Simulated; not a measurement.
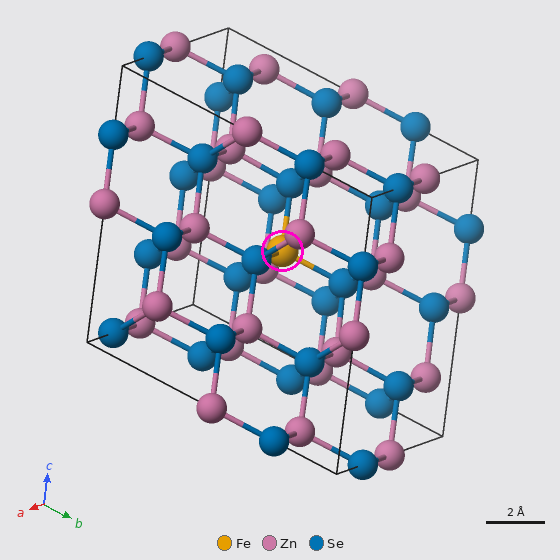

Structure drawing (ball-and-stick), viewed slightly off an axis. The frame is the supercell; atoms at its boundary are shown with their periodic copies. The host is ZnSe, in a cell of 32 sites, and the cell carries a charge of -1. A ring marks the defect's site.

Question: Identify the point defect.

Answer: Iron on a zinc site (a substitutional impurity). It is bonded to four Se in a tetrahedral arrangement at about 2.4 Å.

Calculation details: DFT PBE, scalar-relativistic, plane waves, PAW; an energy cutoff of 420 eV, a 2×2×2 mesh of k-points, Gaussian smearing of 0.01 eV, collinear spins.

Question: Does a spin moment come with the defect?

Answer: Yes, a net moment of 3.0 μB per cell in this solution.

The atoms were relaxed in the host's cell with the program, DFT PBE, scalar-relativistic, plane waves, PAW.

Run time: the PBE relaxation behind this (32 atoms in its input) took 3.6 min of wall time on 4 threads of Arm Neoverse V2, with a peak memory of 4.3 GiB. The machine was shared, so the time is rough. The program was a development build.
